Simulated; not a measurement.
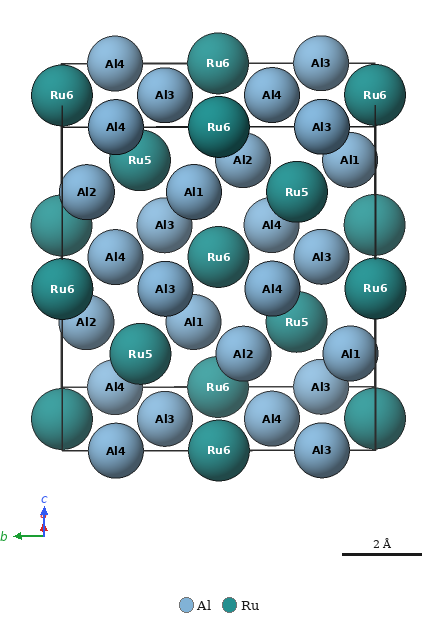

Fig. 1: The structure (spheres-only view of the cell 4 times as large as that of the calculation, set on its symmetry axes, seen at an oblique angle; atoms are numbered from 1 in the order of the input). An atom can appear more than once, as a periodic image.

# What a change does: single-point calculation on Al₂Ru

System: Al₂Ru (Fddd, 6 atoms in the cell).
Method of the first run: DFT r2SCAN, scalar-relativistic, plane waves, PAW, no spin polarisation.

The structure derives from a Materials Project entry. Text and figures count atoms from 1; the logs count them from 0 in places.

## Input file, the first run
```yaml
crystal:
  lattice:
    - [0.0, 3.9898374997, 4.3915250777]
    - [2.3524746913, 0.0, 4.3915250777]
    - [2.3524746913, 3.9898374997, 0.0]
  atoms:
    - { symbol: Al, position: [0.07906103, 0.42093897, 0.07906103] }
    - { symbol: Al, position: [0.42093897, 0.07906103, 0.42093897] }
    - { symbol: Al, position: [0.17093897, 0.82906103, 0.17093897] }
    - { symbol: Al, position: [0.82906103, 0.17093897, 0.82906103] }
    - { symbol: Ru, position: [0.75, 0.75, 0.75] }
    - { symbol: Ru, position: [0.5, 0.5, 0.5] }
basis:
  ecutwfc: 500
kpoints:
  mp_grid: { grid: [1, 1, 1] }
hamiltonian:
  xc: r2scan
scf:
  occupations: { method: gaussian, width: 0.01 }
output:
  forces: true
  stress: true
  eigenvalues: true
```

Command:
```bash
dft run input.yaml --threads 1 --pin off --max-ram 2560MiB --backend cpu --events-out ev --progress --plain --runs-dir out
```

Hardware: 1 thread of Arm Neoverse V2, 24 GiB of memory available, shared host.

## Output, shortened to warnings, some set-up lines, iterations and results (the first run)
```
Basis set: ecut = 500 eV, 2075 PW (Γ), exchange–correlation on 180×160×144 points (64 copies of the dense FFT grid, shifted against one another)
Symmetry: 8 space group operations
k-points: 1
Initial density: superposition of atomic densities (neutral atoms: chi_scale 0, normalization atom), corrected by the library's trained network
[...]
SCF iter   1: F=—  HF=-13941.540686 eV  |F-HF|=—  |Δ(HF+E_count)|=         —  Δρ=6.39e-2  dr2=4.51e0  dr2_τ=2.77e-1  ethr=1.77e-3  ⟨swp⟩=6.0  Hψ=125  notcnv=0
SCF iter   2: F=—  HF=-13942.737667 eV  |F-HF|=—  |Δ(HF+E_count)|=    1.20e0  Δρ=9.06e-2  dr2=1.13e1  dr2_τ=9.65e-1  ethr=1.77e-3  ⟨swp⟩=3.0  Hψ=68  notcnv=0  defer=1  …
SCF iter   3: F=—  HF=-13940.972289 eV  |F-HF|=—  |Δ(HF+E_count)|=    1.77e0  Δρ=2.59e-2  dr2=5.03e-1  dr2_τ=7.38e-3  ethr=1.77e-3  ⟨swp⟩=3.0  Hψ=64  notcnv=0  defer=1
SCF iter   4: F=—  HF=-13940.922106 eV  |F-HF|=—  |Δ(HF+E_count)|=   5.02e-2  Δρ=2.81e-3  dr2=4.06e-3  dr2_τ=3.35e-4  ethr=1.14e-3  ⟨swp⟩=3.0  Hψ=59  notcnv=0  defer=1
SCF iter   5: F=—  HF=-13940.924526 eV  |F-HF|=—  |Δ(HF+E_count)|=   2.42e-3  Δρ=9.16e-4  dr2=4.32e-4  dr2_τ=1.41e-5  ethr=9.22e-6  ⟨swp⟩=2.0  Hψ=52  notcnv=0
SCF iter   6: F=—  HF=-13940.925088 eV  |F-HF|=—  |Δ(HF+E_count)|=   5.62e-4  Δρ=1.40e-4  dr2=1.38e-5  dr2_τ=7.36e-7  ethr=9.82e-7  ⟨swp⟩=2.0  Hψ=44  notcnv=0
SCF iter   7: F=—  HF=-13940.925099 eV  |F-HF|=—  |Δ(HF+E_count)|=   1.10e-5  Δρ=2.74e-5  dr2=3.45e-7  dr2_τ=9.04e-8  ethr=3.14e-8  ⟨swp⟩=2.0  Hψ=40  notcnv=0
SCF iter   8: F=-13940.925099 eV  HF=-13940.925099 eV  |F-HF|=5.54e-9  |Δ(HF+E_count)|=   2.52e-7  Δρ=5.42e-6  dr2=1.18e-8  dr2_τ=1.92e-9  ethr=2.27e-10  ⟨swp⟩=5.0  Hψ=114  …
SCF 1 converged in 8 iterations: F = -13940.925099 eV  dr2 = 1.18e-8
SCF converged after 8 iterations
Free energy (F): -13940.925099 eV
Harris-Foulkes:  -13940.925099 eV  (|F-HF|=5.54e-9)
Internal energy: -13940.925099 eV  (E = F + TS)
E sigma→0 (E₀):  -13940.925099 eV
Fermi energy:    14.937969 eV
--- Per-component energies (eV) ---
  E_band       = -336.381498
  E_kinetic    = 1134.159190
  E_local      = -4168.696891  (includes V_loc(G=0)·N_el)
  E_nonlocal   = 720.349143
  E_hartree    = 1534.004492
  E_xc         = -519.770438
  E_vxc        = -664.451561  (∫ρ·V_xc dr)
  E_paw        = -8850.200609  (= ΣΔE_a)
  E_vpaw       = -468.623000  (= ΣTr[D̂ρ^β])
  E_aug_tail   = 0.000177  (compensation charges beyond the density's cutoff)
  E_vtau       = 42.877496  (kinetic-family band-sum trace: ∫τ·v_τ [+ j·A + Jᵃ·Aᵃ] dr)
  E_ewald      = -3789.907819
  E_core_change = -0.862343  (= ΣΔE_core)
  E_smearing   = -0.000000  (= −TS)
  E_closure    = 0.000000  (closes the sum)
  Σ components = -13940.925099   (vs F -13940.925099, Δ=0.00e0)
--- Forces (eV/Å), atoms counted from 1 ---
  atom   1  Al     0.00000000     0.43085495     0.00000000
  atom   2  Al     0.00000000    -0.43085495     0.00000000
  atom   3  Al     0.00000000    -0.43085495     0.00000000
  atom   4  Al     0.00000000     0.43085495     0.00000000
  atom   5  Ru     0.00000000     0.00000000     0.00000000
  atom   6  Ru    -0.00000000     0.00000000     0.00000000
  max |Σ_I F_I| component: 1.74e-23 eV/Å
--- Stress (GPa, compression-positive) ---
       -3.252710       0.000000       0.000000
        0.000000      19.635232       0.000000
        0.000000       0.000000      -8.869034
  P = ⅓ Tr σ = 2.5045 GPa (25.045 kbar)
```

The input of the second run differs as follows (lines with − go, lines with + come):
```diff
-  mp_grid: { grid: [1, 1, 1] }
+  mp_grid: { grid: [2, 2, 2] }
```

How does the second run compare with the first run?

The free energy of the second run is 1106.2 meV per atom lower, which measures how much it depends on this numerical setting. The gap on the mesh goes from 1.44 to 0.38 eV. The pressure goes from 2.50 to 0.68 GPa. The largest force goes from 0.431 to 0.003 eV/Å. The SCF takes 7 iterations against 8. The irreducible k-points go from 1 to 5.

## Output, shortened to warnings, some set-up lines, iterations and results (the second run)
```
Basis set: ecut = 500 eV, 2075 PW (Γ), exchange–correlation on 180×160×144 points (64 copies of the dense FFT grid, shifted against one another)
Symmetry: 8 space group operations
k-points: 5 of 8
Initial density: superposition of atomic densities (neutral atoms: chi_scale 0, normalization atom), corrected by the library's trained network
[...]
SCF iter   1: F=—  HF=-13947.513464 eV  |F-HF|=—  |Δ(HF+E_count)|=         —  Δρ=8.09e-3  dr2=2.50e-2  dr2_τ=5.27e-2  ethr=1.77e-3  ⟨swp⟩=6.8  Hψ=662  notcnv=0
SCF iter   2: F=—  HF=-13947.563604 eV  |F-HF|=—  |Δ(HF+E_count)|=   5.01e-2  Δρ=3.79e-3  dr2=1.18e-2  dr2_τ=8.48e-4  ethr=5.68e-5  ⟨swp⟩=2.2  Hψ=294  notcnv=0  defer=8
SCF iter   3: F=—  HF=-13947.565887 eV  |F-HF|=—  |Δ(HF+E_count)|=   2.28e-3  Δρ=4.38e-3  dr2=2.37e-2  dr2_τ=1.74e-3  ethr=2.68e-5  ⟨swp⟩=2.0  Hψ=224  notcnv=0  defer=3
SCF iter   4: F=—  HF=-13947.562237 eV  |F-HF|=—  |Δ(HF+E_count)|=   3.65e-3  Δρ=5.59e-4  dr2=1.28e-4  dr2_τ=2.10e-5  ethr=2.68e-5  ⟨swp⟩=2.2  Hψ=224  notcnv=0  defer=3
SCF iter   5: F=—  HF=-13947.562231 eV  |F-HF|=—  |Δ(HF+E_count)|=   6.16e-6  Δρ=1.94e-4  dr2=1.60e-5  dr2_τ=1.10e-6  ethr=2.90e-7  ⟨swp⟩=2.2  Hψ=238  notcnv=0  defer=3
SCF iter   6: F=—  HF=-13947.562238 eV  |F-HF|=—  |Δ(HF+E_count)|=   6.49e-6  Δρ=2.60e-5  dr2=1.92e-7  dr2_τ=1.79e-8  ethr=3.64e-8  ⟨swp⟩=2.0  Hψ=193  notcnv=0  defer=3
SCF iter   7: F=-13947.562238 eV  HF=-13947.562238 eV  |F-HF|=1.00e-8  |Δ(HF+E_count)|=   2.70e-7  Δρ=5.61e-6  dr2=1.02e-8  dr2_τ=1.58e-9  ethr=2.27e-10  ⟨swp⟩=7.2  Hψ=564  …
SCF 1 converged in 7 iterations: F = -13947.562238 eV  dr2 = 1.02e-8
SCF converged after 7 iterations
Free energy (F): -13947.562238 eV
Harris-Foulkes:  -13947.562238 eV  (|F-HF|=1.00e-8)
Internal energy: -13947.562238 eV  (E = F + TS)
E sigma→0 (E₀):  -13947.562238 eV
Fermi energy:    14.297091 eV
--- Per-component energies (eV) ---
  E_band       = -322.613361
  E_kinetic    = 1133.323171
  E_local      = -4200.213488  (includes V_loc(G=0)·N_el)
  E_nonlocal   = 726.050173
  E_hartree    = 1557.370248
  E_xc         = -521.012113
  E_vxc        = -667.290051  (∫ρ·V_xc dr)
  E_paw        = -8852.310244  (= ΣΔE_a)
  E_vpaw       = -472.834288  (= ΣTr[D̂ρ^β])
  E_aug_tail   = 0.000178  (compensation charges beyond the density's cutoff)
  E_vtau       = 43.609100  (kinetic-family band-sum trace: ∫τ·v_τ [+ j·A + Jᵃ·Aᵃ] dr)
  E_ewald      = -3789.907819
  E_core_change = -0.862343  (= ΣΔE_core)
  E_smearing   = -0.000000  (= −TS)
  E_closure    = -0.000000  (closes the sum)
  Σ components = -13947.562238   (vs F -13947.562238, Δ=0.00e0)
--- Forces (eV/Å), atoms counted from 1 ---
  atom   1  Al     0.00000000     0.00330870     0.00000000
  atom   2  Al     0.00000000    -0.00330870     0.00000000
  atom   3  Al     0.00000000    -0.00330870     0.00000000
  atom   4  Al     0.00000000     0.00330870    -0.00000000
  atom   5  Ru     0.00000000     0.00000000     0.00000000
  atom   6  Ru     0.00000000     0.00000000     0.00000000
  max |Σ_I F_I| component: 8.67e-19 eV/Å
--- Stress (GPa, compression-positive) ---
        0.031145       0.000000       0.000000
        0.000000       0.812741       0.000000
        0.000000       0.000000       1.187016
  P = ⅓ Tr σ = 0.6770 GPa (6.770 kbar)
```

## The two runs side by side

```csv
quantity,the first run,the second run
outcome,converged,converged
free energy per atom (eV),−2323.4875,−2324.5937
gap on the mesh (eV),1.44,0.38
pressure (GPa),2.50,0.68
largest force (eV/Å),0.431,0.003
SCF iterations,8,7
irreducible k-points,1,5
plane waves at Γ,2075,2075
wall time (shared host),5.6 s,6.3 s
```

For both runs: The mesh needn't hold the band edges, so the true gap of this method can differ. The k-point mesh may be coarse for a cell of this size, so the results may not be converged.
